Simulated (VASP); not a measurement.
**Geometry relaxation of WS₂ (part 2 of 2)**

WS₂ (R3m, 3 atoms in the cell); Kohn-Sham DFT of a periodic cell, rev-vdW-DF2, VASP PAW PBE potentials, recommended (VASP 6.6.1); cutoff 600 eV, 12×12×10 k-mesh, Gaussian smearing of 0.03 eV. The structure derives from an entry of the Crystallography Open Database. The run did not end well.

Geometry of the input (Å; fractional positions):
```
1.5790  0.9116  6.1633
-1.5790  0.9116  6.1633
0.0000  -1.8233  6.1633
W  0.0000  0.0000  0.0000
S  0.2497  0.2497  0.2497
S  0.4190  0.4190  0.4190
```

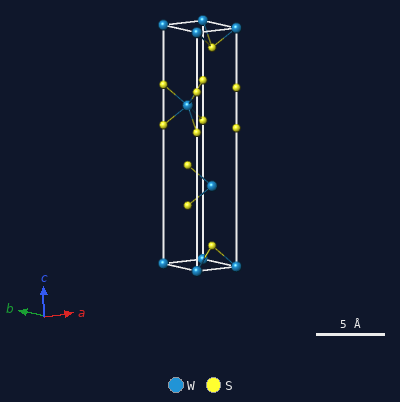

The input geometry (ball-and-stick view of the cell 3 times as large as that of the calculation, set on its symmetry axes, seen at an oblique angle).

### Parts of OUTCAR, continued
```
 -----------------------------------------------------------------------------------
      0.00000      0.00000      0.00000         0.000000      0.000000      0.606743
      0.00000      0.00000      4.61695         0.000000     -0.000000     -0.631010
      0.00000      0.00000      7.74731         0.000000      0.000000      0.024267
 -----------------------------------------------------------------------------------
    total drift:                                0.000000      0.000000     -0.000002

  FREE ENERGIE OF THE ION-ELECTRON SYSTEM (eV)
  ---------------------------------------------------
  free  energy   TOTEN  =       -18.5224855019 eV

  energy  without entropy=      -18.5224855019  energy(sigma->0) =      -18.52248550

Total vdW correction in eV:      3.0750730

--------------------------------------- Ionic step        2  -------------------------------------------

 number of electron      25.9999999 magnetization

------------------------ aborting loop because EDIFF is reached ----------------------------------------

  FORCE on cell =-STRESS in cart. coord.  units (eV):
  Direction    XX          YY          ZZ          XY          YZ          ZX
  --------------------------------------------------------------------------------------
  -------------------------------------------------------------------------------------
  Total       -1.7145096     -1.7145096     -2.5063661      0.0000000     -0.0000000      0.0000000
  in kB      -49.3643058    -49.3643058    -72.1635077      0.0000000     -0.0000000      0.0000000
  external PRESSURE =     -56.9640398 kB  Pullay stress =       0.0000000 kB

 VOLUME and BASIS-vectors are now :
 -----------------------------------------------------------------------------
  energy-cutoff  :      600.00
  volume of cell :       55.65
      direct lattice vectors                 reciprocal lattice vectors
     1.600913033  0.924287571  6.267745515     0.312321775  0.180319061  0.053182334
    -1.600913033  0.924287571  6.267745515    -0.312321775  0.180319061  0.053182334
    -0.000000000 -1.848575142  6.267745515     0.000000000 -0.360638122  0.053182334

 POSITION                                       TOTAL-FORCE (eV/Angst)
 -----------------------------------------------------------------------------------
     -0.00000      0.00000      0.02977         0.000000     -0.000000     -0.738104
     -0.00000      0.00000      4.66421        -0.000000      0.000000      1.112223
     -0.00000      0.00000      7.87975         0.000000     -0.000000     -0.374119
 -----------------------------------------------------------------------------------
    total drift:                               -0.000000      0.000000     -0.000109

  FREE ENERGIE OF THE ION-ELECTRON SYSTEM (eV)
  ---------------------------------------------------
  free  energy   TOTEN  =       -18.4850524443 eV

  energy  without entropy=      -18.4850524443  energy(sigma->0) =      -18.48505244

Total vdW correction in eV:      3.1537970

--------------------------------------- Ionic step        3  -------------------------------------------

 number of electron      26.0000000 magnetization

------------------------ aborting loop because EDIFF is reached ----------------------------------------

  FORCE on cell =-STRESS in cart. coord.  units (eV):
  Direction    XX          YY          ZZ          XY          YZ          ZX
  --------------------------------------------------------------------------------------
  -------------------------------------------------------------------------------------
  Total       -0.0526714     -0.0526714     -0.1954110     -0.0000000     -0.0000000      0.0000000
  in kB       -1.5623021     -1.5623021     -5.7961485     -0.0000000     -0.0000000      0.0000000
  external PRESSURE =      -2.9735842 kB  Pullay stress =       0.0000000 kB

 VOLUME and BASIS-vectors are now :
 -----------------------------------------------------------------------------
  energy-cutoff  :      600.00
  volume of cell :       54.02
      direct lattice vectors                 reciprocal lattice vectors
     1.586185502  0.915784627  6.197571130     0.315221643  0.181993300  0.053784511
    -1.586185502  0.915784627  6.197571130    -0.315221643  0.181993300  0.053784511
    -0.000000000 -1.831569254  6.197571130     0.000000000 -0.363986601  0.053784511

 POSITION                                       TOTAL-FORCE (eV/Angst)
 -----------------------------------------------------------------------------------
     -0.00000      0.00000      0.00998        -0.000000      0.000000      0.107939
     -0.00000      0.00000      4.63222        -0.000000      0.000000      0.001233
     -0.00000      0.00000      7.79075         0.000000     -0.000000     -0.109172
 -----------------------------------------------------------------------------------
    total drift:                               -0.000000      0.000000      0.000321

  FREE ENERGIE OF THE ION-ELECTRON SYSTEM (eV)
  ---------------------------------------------------
  free  energy   TOTEN  =       -18.5352481060 eV

  energy  without entropy=      -18.5352481060  energy(sigma->0) =      -18.53524811

Total vdW correction in eV:      3.1009755

--------------------------------------- Ionic step        4  -------------------------------------------

 number of electron      26.0000000 magnetization

------------------------ aborting loop because EDIFF is reached ----------------------------------------

  FORCE on cell =-STRESS in cart. coord.  units (eV):
  Direction    XX          YY          ZZ          XY          YZ          ZX
  --------------------------------------------------------------------------------------
  -------------------------------------------------------------------------------------
  Total       -0.0307648     -0.0307648     -0.1626661     -0.0000000     -0.0000000     -0.0000000
  in kB       -0.9128186     -0.9128186     -4.8264460     -0.0000000     -0.0000000     -0.0000000
  external PRESSURE =      -2.2173610 kB  Pullay stress =       0.0000000 kB

 VOLUME and BASIS-vectors are now :
 -----------------------------------------------------------------------------
  energy-cutoff  :      600.00
  volume of cell :       54.00
      direct lattice vectors                 reciprocal lattice vectors
     1.586026927  0.915693073  6.196815541     0.315253160  0.182011497  0.053791069
    -1.586026927  0.915693073  6.196815541    -0.315253160  0.182011497  0.053791069
    -0.000000000 -1.831386146  6.196815541     0.000000000 -0.364022993  0.053791069

 POSITION                                       TOTAL-FORCE (eV/Angst)
 -----------------------------------------------------------------------------------
     -0.00000      0.00000      0.00977        -0.000000      0.000000      0.117751
     -0.00000      0.00000      4.63188         0.000000     -0.000000     -0.011092
     -0.00000      0.00000      7.78979         0.000000     -0.000000     -0.106659
 -----------------------------------------------------------------------------------
    total drift:                               -0.000000      0.000000      0.000062

  FREE ENERGIE OF THE ION-ELECTRON SYSTEM (eV)
  ---------------------------------------------------
  free  energy   TOTEN  =       -18.5352513327 eV

  energy  without entropy=      -18.5352513327  energy(sigma->0) =      -18.53525133

Total vdW correction in eV:      3.1004140

--------------------------------------- Ionic step        5  -------------------------------------------

 number of electron      26.0000000 magnetization

------------------------ aborting loop because EDIFF is reached ----------------------------------------

  FORCE on cell =-STRESS in cart. coord.  units (eV):
  Direction    XX          YY          ZZ          XY          YZ          ZX
  --------------------------------------------------------------------------------------
  -------------------------------------------------------------------------------------
  Total        0.1023285      0.1023285      0.1437955      0.0000000      0.0000000      0.0000000
  in kB        3.0432233      3.0432233      4.2764415      0.0000000      0.0000000      0.0000000
  external PRESSURE =       3.4542960 kB  Pullay stress =       0.0000000 kB

 VOLUME and BASIS-vectors are now :
 -----------------------------------------------------------------------------
  energy-cutoff  :      600.00
  volume of cell :       53.87
      direct lattice vectors                 reciprocal lattice vectors
     1.585742271  0.915528727  6.184684410     0.315309751  0.182044169  0.053896579
    -1.585742271  0.915528727  6.184684410    -0.315309751  0.182044169  0.053896579
     0.000000000 -1.831057454  6.184684410     0.000000000 -0.364088339  0.053896579

 POSITION                                       TOTAL-FORCE (eV/Angst)
 -----------------------------------------------------------------------------------
      0.00000      0.00000      0.01517        -0.000000     -0.000000     -0.139760
      0.00000      0.00000      4.62180         0.000000      0.000000      0.022728
      0.00000      0.00000      7.77012         0.000000      0.000000      0.117032
 -----------------------------------------------------------------------------------
    total drift:                                0.000000      0.000000      0.000262

  FREE ENERGIE OF THE ION-ELECTRON SYSTEM (eV)
  ---------------------------------------------------
  free  energy   TOTEN  =       -18.5351503041 eV

  energy  without entropy=      -18.5351503041  energy(sigma->0) =      -18.53515030

Total vdW correction in eV:      3.0970694

--------------------------------------- Ionic step        6  -------------------------------------------

 number of electron      26.0000000 magnetization

------------------------ aborting loop because EDIFF is reached ----------------------------------------

  FORCE on cell =-STRESS in cart. coord.  units (eV):
  Direction    XX          YY          ZZ          XY          YZ          ZX
  --------------------------------------------------------------------------------------
  -------------------------------------------------------------------------------------
  Total        0.0361963      0.0361963     -0.0011808      0.0000000     -0.0000000      0.0000000
  in kB        1.0751309      1.0751309     -0.0350718      0.0000000     -0.0000000      0.0000000
  external PRESSURE =       0.7050633 kB  Pullay stress =       0.0000000 kB

 VOLUME and BASIS-vectors are now :
 -----------------------------------------------------------------------------
  energy-cutoff  :      600.00
  volume of cell :       53.94
      direct lattice vectors                 reciprocal lattice vectors
     1.585894790  0.915616784  6.191184272     0.315279427  0.182026662  0.053839995
    -1.585894790  0.915616784  6.191184272    -0.315279427  0.182026662  0.053839995
     0.000000000 -1.831233567  6.191184272     0.000000000 -0.364053324  0.053839996

 POSITION                                       TOTAL-FORCE (eV/Angst)
 -----------------------------------------------------------------------------------
      0.00000      0.00000      0.01227        -0.000000     -0.000000     -0.000986
      0.00000      0.00000      4.62720         0.000000      0.000000      0.004019
      0.00000      0.00000      7.78066        -0.000000     -0.000000     -0.003032
 -----------------------------------------------------------------------------------
    total drift:                               -0.000000      0.000000     -0.000019

  FREE ENERGIE OF THE ION-ELECTRON SYSTEM (eV)
  ---------------------------------------------------
  free  energy   TOTEN  =       -18.5355891690 eV

  energy  without entropy=      -18.5355891690  energy(sigma->0) =      -18.53558917

Total vdW correction in eV:      3.0987780

--------------------------------------- Ionic step        7  -------------------------------------------

 number of electron      26.0000000 magnetization

 E-fermi :   7.3254     XC(G=0): -10.9819     alpha+bet :-12.9337

 val. band max:        7.1986485024   @ k =   0.5000   0.5000   0.5000
 cond. band min:       8.2033210842   @ k =  -0.1667   0.1667   0.0000
 fundamental gap:      1.0046725818
 Fermi energy:         7.3254231745

 k-point     1 :       0.0000    0.0000    0.0000
  band No.  band energies     occupation
      1     -67.4745      2.00000
      2     -31.7049      2.00000
      3     -31.5409      2.00000
      4     -31.5409      2.00000
      5      -8.2817      2.00000
      6      -6.3558      2.00000
      7      -0.3361      2.00000
      8       3.7743      2.00000
      9       3.7743      2.00000
     10       4.9718      2.00000
     11       4.9718      2.00000
     12       5.6981      2.00000
     13       5.9864      2.00000
     14       9.4115      0.00000
     15       9.4115      0.00000
     16       9.6583      0.00000
     17       9.6583      0.00000

 k-point     2 :       0.0833    0.0000    0.0000
  band No.  band energies     occupation
      1     -67.4733      2.00000
      2     -31.7007      2.00000
      3     -31.5642      2.00000
      4     -31.5463      2.00000
      5      -8.1650      2.00000
      6      -6.3215      2.00000
      7      -0.1900      2.00000
      8       3.4765      2.00000
      9       3.8888      2.00000
     10       4.5227      2.00000
     11       4.7883      2.00000
     12       5.7961      2.00000
     13       6.0603      2.00000
     14       9.2756      0.00000
     15       9.3999      0.00000
     16       9.5413      0.00000
     17       9.6391      0.00000

 k-point     3 :       0.1667    0.0000    0.0000
  band No.  band energies     occupation
      1     -67.4702      2.00000
      2     -31.6893      2.00000
      3     -31.6274      2.00000
      4     -31.5611      2.00000
      5      -7.8318      2.00000
      6      -6.2233      2.00000
      7       0.2092      2.00000
      8       2.7813      2.00000
      9       3.7494      2.00000
     10       4.2049      2.00000
     11       4.3621      2.00000
     12       5.6808      2.00000
     13       5.9911      2.00000
     14       8.6966      0.00000
     15       9.3501      0.00000
     16       9.5848      0.00000
     17      10.0826      0.00000

 k-point     4 :       0.2500    0.0000   -0.0000
  band No.  band energies     occupation
      1     -67.4659      2.00000
      2     -31.7127      2.00000
      3     -31.6737      2.00000
      4     -31.5812      2.00000
      5      -7.3332      2.00000
      6      -6.0777      2.00000
      7       0.6807      2.00000
      8       2.0564      2.00000
      9       2.9467      2.00000
     10       3.8878      2.00000
     11       4.6422      2.00000
     12       5.3213      2.00000
     13       5.6186      2.00000
     14       8.5361      0.00000
     15       9.1901      0.00000
     16      10.0690      0.00000
     17      10.5301      0.00000

 k-point     5 :       0.3333    0.0000    0.0000
  band No.  band energies     occupation
      1     -67.4615      2.00000
      2     -31.7967      2.00000
      3     -31.6581      2.00000
      4     -31.6013      2.00000
      5      -6.7626      2.00000
      6      -5.9165      2.00000
      7       0.6609      2.00000
      8       1.7822      2.00000
      9       2.2738      2.00000
     10       3.4934      2.00000
     11       4.9353      2.00000
     12       5.0627      2.00000
     13       5.3105      2.00000
     14       8.8692      0.00000
     15       9.1976      0.00000
     16      10.5311      0.00000
     17      10.8235      0.00000

 [... the levels of 18 k-points are left out ...]

 k-point    24 :      -0.4167    0.1667   -0.0000
  band No.  band energies     occupation
      1     -67.4562      2.00000
      2     -31.8519      2.00000
      3     -31.6744      2.00000
      4     -31.6388      2.00000
      5      -5.9124      2.00000
      6      -5.6788      2.00000
      7       0.4258      2.00000
      8       1.1491      2.00000
      9       2.1004      2.00000
     10       3.1863      2.00000
     11       3.9047      2.00000
     12       4.4882      2.00000
     13       6.0754      2.00000
     14       9.0873      0.00000
     15       9.9503      0.00000
     16      10.2015      0.00000
     17      11.4229      0.00000

 [... further k-points ...]

------------------------ aborting loop because EDIFF is reached ----------------------------------------

  FORCE on cell =-STRESS in cart. coord.  units (eV):
  Direction    XX          YY          ZZ          XY          YZ          ZX
  --------------------------------------------------------------------------------------
  -------------------------------------------------------------------------------------
  Total       -0.0038562     -0.0038562     -0.0232308      0.0000000     -0.0000000      0.0000000
  in kB       -0.1144496     -0.1144496     -0.6894693      0.0000000     -0.0000000      0.0000000
  external PRESSURE =      -0.3061228 kB  Pullay stress =       0.0000000 kB

 VOLUME and BASIS-vectors are now :
 -----------------------------------------------------------------------------
  energy-cutoff  :      600.00
  volume of cell :       53.98
      direct lattice vectors                 reciprocal lattice vectors
     1.586596657  0.916022007  6.190653484     0.315139956  0.181946138  0.053844612
    -1.586596657  0.916022007  6.190653484    -0.315139956  0.181946138  0.053844612
     0.000000000 -1.832044013  6.190653484     0.000000000 -0.363892276  0.053844612

 POSITION                                       TOTAL-FORCE (eV/Angst)
 -----------------------------------------------------------------------------------
      0.00000      0.00000      0.01243        -0.000000     -0.000000     -0.008513
      0.00000      0.00000      4.62692         0.000000      0.000000      0.011343
      0.00000      0.00000      7.77972        -0.000000     -0.000000     -0.002830
 -----------------------------------------------------------------------------------
    total drift:                               -0.000000      0.000000     -0.000032

  FREE ENERGIE OF THE ION-ELECTRON SYSTEM (eV)
  ---------------------------------------------------
  free  energy   TOTEN  =       -18.5356004288 eV

  energy  without entropy=      -18.5356004288  energy(sigma->0) =      -18.53560043

Total vdW correction in eV:      3.1004943

--------------------------------------- Ionic step        8  -------------------------------------------

Total vdW correction in eV:      3.1005031

 number of electron      26.0000000 magnetization

 Free energy of the ion-electron system (eV)
  ---------------------------------------------------
  ext. energy  EPLUGINS =         0.00000000
  ---------------------------------------------------
  free energy    TOTEN  =       -18.53560194 eV

  energy without entropy =      -18.53560194  energy(sigma->0) =      -18.53560194

------------------------ aborting loop because hard stop was set ---------------------------------------
```

### Outcome

```tsv
quantity	value
outcome	stopped at the time limit
space group (tolerance 0.01 Å)	R3m (160)
hardware	1 thread of Intel Xeon (Granite Rapids), 64 GiB of memory available, shared host
wall time	51 min
```

### What went wrong

The run was cut off by its time limit, so the output is incomplete.
